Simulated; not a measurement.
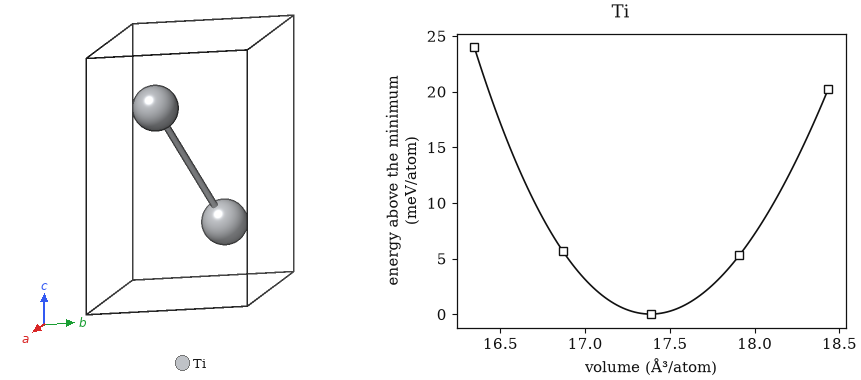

Plotted: energy above the minimum against volume for Ti, space group P6_3/mmc (No. 194). The conventional cell is drawn beside the plot.

The given structure:
```
CELL_PARAMETERS angstrom
2.93858 0.00000 0.00000
-1.46929 2.54489 0.00000
0.00000 0.00000 4.65043
ATOMIC_POSITIONS crystal
Ti 0.33333 0.66667 0.25000
Ti 0.66667 0.33333 0.75000
```

Calculation: third-order Birch-Murnaghan fit to density functional energies at scaled volumes of the given relaxed cell, shape and atoms relaxed at each volume (as far as symmetry leaves them free); energies count from the fitted minimum; plane waves with PAW datasets, Γ-centred k mesh. Level: PBE, no spin polarisation.

```tsv
setting	value
wave cutoff	420 eV
k mesh	18×18×10
occupations	Gaussian
smearing width	0.1 eV
```

From this curve and the settings, what does the calculation give for the pressure at the same points?

The pressure falls from 7.76 GPa at volume 16.345 Å³/atom to −5.86 GPa at 18.432 Å³/atom, and changes sign near 17.39 Å³/atom.

```tsv
volume (Å³/atom)	pressure (GPa)
16.345	7.76
16.867	3.62
17.389	0.01
17.910	-3.13
18.432	-5.86
```

Wall-clock times with 2 atoms in the input, where recorded: PBE fixed-volume relaxation (4 runs), 10 to 17 s each; PBE cell relaxation, 26 s. They ran on one thread of Arm Neoverse V2. Each time covers all that its run computed. The hosts were shared, so the times are rough. The program was a development build.
